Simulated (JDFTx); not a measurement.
## Energy of ZnS along an even scaling of the cell

System: ZnS (2 atoms in the cell).
Method: Kohn-Sham DFT of a periodic cell, PBEsol, PseudoDojo-SR-PBEsol-0.4.1-standard, no spin polarisation (JDFTx 1.7.0 (patched build)).

The 7 runs differ only in the geometry, by an even scaling of the cell at fixed fractional positions. The structure derives from an entry of the Crystallography Open Database.

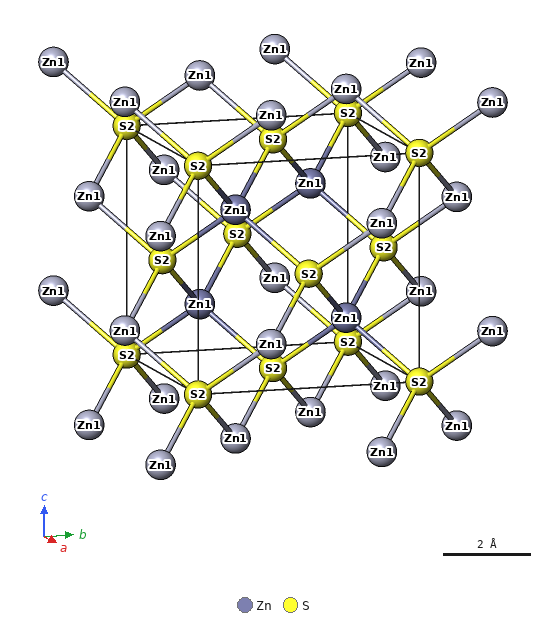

Figure 1. The structure of run 4 (ball-and-stick view of the cell 4 times as large as that of the calculation, set on its symmetry axes, seen slightly off an axis; neighbours outside the cell are drawn fainter; atoms are numbered from 1 in the order of the input). An atom can appear more than once, as a periodic image.

### Input of run 4
```
lattice \
    0.0000000000     5.1060399887     5.1060399887 \
    5.1060399887     0.0000000000     5.1060399887 \
    5.1060399887     5.1060399887     0.0000000000
coords-type Lattice
ion Zn     0.7500000000     0.7500000000     0.7500000000 1
ion S      0.0000000000     0.0000000000     0.0000000000 1

ion-species pseudo/Zn.upf
ion-species pseudo/S.upf
elec-cutoff 42 336
elec-ex-corr gga-PBEsol
kpoint-folding 9 9 9
elec-smearing Fermi 0.0018374661
elec-n-bands 19
electronic-SCF nIterations 100 energyDiffThreshold 1e-09
electronic-minimize nIterations 30 energyDiffThreshold 1e-7
forces-output-coords Cartesian

dump-name run.$VAR
dump End Ecomponents EigStats BandEigs Kpoints Forces Stress
```

Command:
```bash
jdftx -c 1 -i ZnS.in -o ZnS.out
```

Run 2 differs from it as follows:
```diff
-    0.0000000000     5.1060399887     5.1060399887 \
-    5.1060399887     0.0000000000     5.1060399887 \
-    5.1060399887     5.1060399887     0.0000000000
+    0.0000000000     5.0370309888     5.0370309888 \
+    5.0370309888     0.0000000000     5.0370309888 \
+    5.0370309888     5.0370309888     0.0000000000
```

### Results, with one run withheld

```tsv
run	volume per atom (Å³)	free energy per atom, from the lowest run given (meV)	pressure (GPa)	gap on the mesh (eV)
1	18.543	5.58	2.94	2.24
2	18.938	?	?	?
3	19.332	0.00	−0.55	2.06
4	19.727	3.20	−2.02	1.98
5	20.121	9.84	−3.35	1.89
6	20.516	19.55	−4.52	1.81
7	20.910	32.01	−5.58	1.73
```

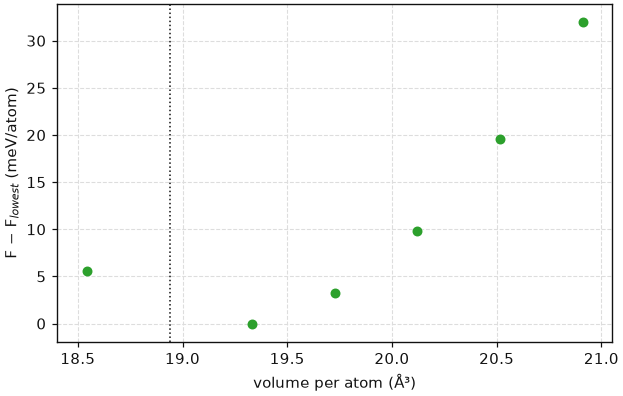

Figure 2. Free energy per atom of the runs given; the dotted line marks run 2.

Fit the runs given and predict run 2.

A cubic polynomial in V^(−2/3) (the Birch–Murnaghan form), fitted to the 6 runs given, misses them by at most 0.01 meV per atom. With x = V^(−2/3) − 0.13648 Å⁻², it reads F = 4.6709 − 3257.7 x + 5.3849e+05 x² + 8.0933e+05 x³ (meV per atom). At run 2 it gives 0.64 meV per atom, and the run itself gives 0.64. The slope of the fit gives a pressure −dF/dV of 1.10 GPa there, and the run prints 1.10 GPa. The fit has its minimum at 19.196 Å³ per atom, where V d²F/dV² gives 78.8 GPa: the bulk modulus at this level, since symmetry fixes the shape and the positions. The gap on the mesh goes, without turning, from 2.24 eV in run 1 to 1.73 eV in run 7; run 2 has 2.15 eV. These are gaps of this functional on this mesh, which can miss the band edges; they aren't the measured gap.

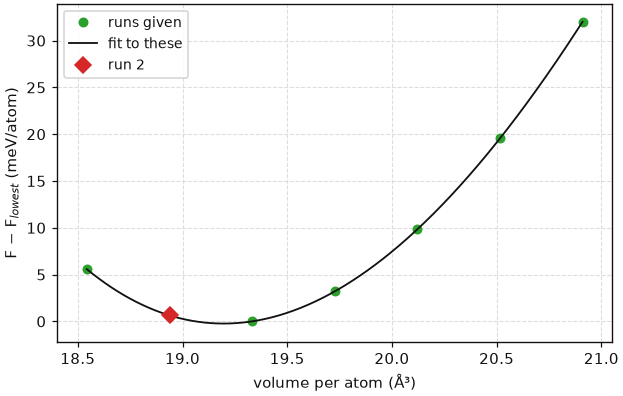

Figure 3. The fit and the withheld run.

### Some lines of the output (run 2)
```
[...]
unit cell volume = 255.596
     Etot =     -216.8024516763709073
        F =     -216.8024516763711347
	HOMO-LUMO gap: +0.079026
	Optical gap  : +0.079026 at state 0 ( [ +0.000000 +0.000000 +0.000000 ] spin 0 )
```

Cost: 7 timed runs behind this (PBEsol equation of state; inputs of 2 atoms) took 2.5 to 2.7 min of wall time each (median 2.7 min), on one thread of Arm Neoverse V1. The hosts were shared, so the times are rough.
